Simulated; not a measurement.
System: Al₃Cu, space group P4/mmm (No. 123).

The given structure:
```
CELL_PARAMETERS angstrom
2.77378 0.00000 0.00000
0.00000 2.77378 0.00000
0.00000 0.00000 7.59186
ATOMIC_POSITIONS crystal
Al 0.00000 0.00000 0.50000
Al 0.50000 0.50000 0.22264
Al 0.50000 0.50000 0.77736
Cu 0.00000 0.00000 0.00000
```

How it was computed, with an electronic-structure code: all atoms of one element of a crystal moved along a line, all else fixed, by plane-wave density functional theory with PAW datasets, free energies less that of the undisturbed cell; scalar-relativistic. Level: r2SCAN, no spin polarisation.

```
       setting                               value
   wave cutoff                              500 eV
        k mesh                             18×18×6
   occupations                            Gaussian
smearing width                             0.15 eV
       k shift              (0, 0, 0) (mesh steps)
         start                             relaxed
 moved element                                  Al
     direction  (0, 0, -1) (Cartesian unit vector)
```

The points at displacement −0.15, −0.05, 0.1 and 0.2 follow from computed ones by symmetry.

What does the calculation give for the energy change and force along the direction (sum over moved atoms) against displacement? The displacement takes the values −0.200, −0.150, −0.100, −0.050, 0.000, 0.025, 0.050, 0.075, 0.100, 0.125, 0.150, 0.175, 0.200 Å.

The energy rises on both sides of the starting structure, which is therefore the lowest of these points. The energy change is 0.1268 eV/cell at displacement −0.200 Å and 0.1268 eV/cell at 0.200 Å; the lowest computed point is at displacement 0.000 Å (0.0000 eV/cell), in a single well. The force along the direction (sum over moved atoms) falls from 1.27 eV/Å at displacement −0.200 Å to −1.27 eV/Å at 0.200 Å, and changes sign near 0.000 Å. The harmonic force constant k (E = k x²/2 near the start) is 6.31 eV/Å².

```tsv
displacement (Å)	energy change (eV/cell)	force along the direction (sum over moved atoms) (eV/Å)
-0.200	0.1268	1.27
-0.150	0.0712	0.95
-0.100	0.0316	0.63
-0.050	0.0079	0.32
0.000	0.0000	0.00
0.025	0.0020	-0.16
0.050	0.0079	-0.32
0.075	0.0178	-0.47
0.100	0.0316	-0.63
0.125	0.0494	-0.79
0.150	0.0712	-0.95
0.175	0.0970	-1.11
0.200	0.1268	-1.27
```

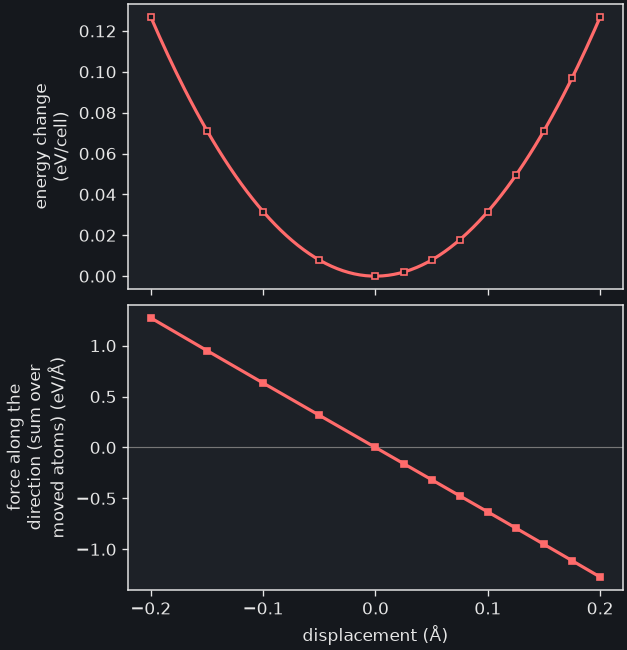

Timing: 9 of the runs behind this (r2SCAN single point; inputs of 4 atoms) needed 15 to 49 s of wall time each (median 17 s), on 1 to 2 threads of AMD EPYC 9R45 (Zen 5) or Intel Xeon at 2.5 GHz (Skylake/Cascade Lake). Launch command of the longest: `dft run input.yaml --threads 2 --pin off --max-ram 5120MiB --backend cpu --events-out ev --progress --plain --runs-dir out`. The hosts were shared with other jobs. The program was a development build.
